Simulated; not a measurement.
SnO

Input

```
crystal:
  lattice:
    - [3.355005, 0.0, 0.0]
    - [0.0, 5.674104, 0.0]
    - [0.0, 0.0, 4.22197]
  atoms:
    - { symbol: Sn, position: [0.0, 0.231909, 0.513144] }
    - { symbol: Sn, position: [0.5, 0.768091, 0.013144] }
    - { symbol: O, position: [0.0, 0.89125, 0.736857] }
    - { symbol: O, position: [0.5, 0.10875, 0.236857] }
basis:
  ecutwfc: 420
kpoints:
  mp_grid: { grid: [8, 6, 6] }
hamiltonian:
  xc: pbesol
scf:
  occupations: { method: gaussian, width: 0.02 }
output:
  forces: true
  stress: true
  eigenvalues: true
  write_density: true
  write_potential: true
  elf: true
  volumetric_format: npy
relax:
  adjacent_minimum: "off"
  f_tol: 0.005
  max_steps: 80
  cell: { stress_tol: 0.05 }
```

Run with:

```sh
dft run input.yaml --threads 2 --pin off --max-ram 5120MiB --backend cpu --events-out ev --progress --plain --runs-dir out
```

Below, planes, directions and counts refer to the conventional cell (a = 3.32 Å, b = 5.71 Å, c = 3.89 Å, α = 90.00°, β = 90.00°, γ = 90.00°).

The fields are those of the run's last geometry, not of the input's.

Space group Pmn2₁; a cell that goes back to a database of computed crystals (as listed there, or changed since), not necessarily the ambient phase.

These are results of an electronic-structure code, DFT PBEsol, scalar-relativistic, plane waves, PAW, not measurements.

Question: What can the converged valence pseudo-density and electron localisation function tell about the bonding?

Answer: Sn–O (2.13 Å): ρ at the midpoint is about 0.58 e/Å³; the ELF peaks at about 0.80 in the valence shell of O, 0.6 Å from its nucleus, and is about 0.25 at the midpoint: no localised pair shows between them.

Question: Metal or insulator at this level of theory?

Answer: It is gapped, with a Kohn–Sham gap of 1.2 eV at the computed k-points (the band edges may lie off the mesh, which would make the gap smaller).

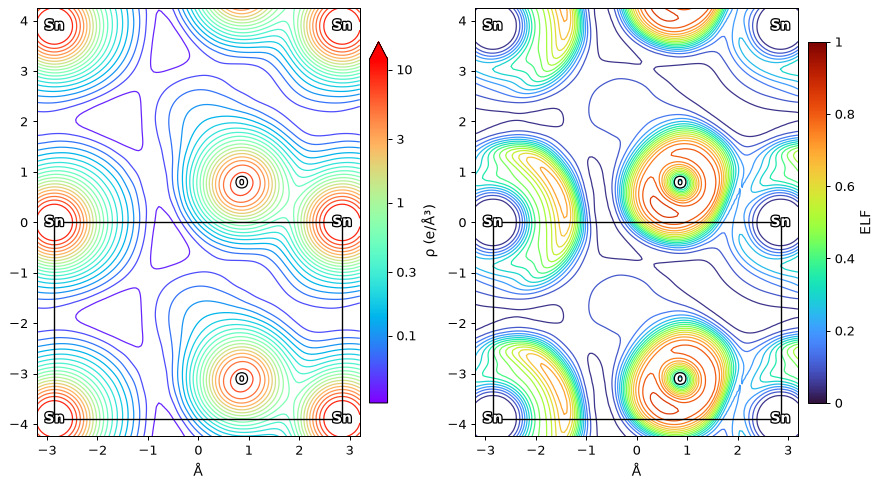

Computed valence pseudo-density and electron localisation function on the (100) plane of the conventional cell, in this order. 

Core electrons are frozen (PAW), and the valence fields are smoothed inside the atomic spheres.
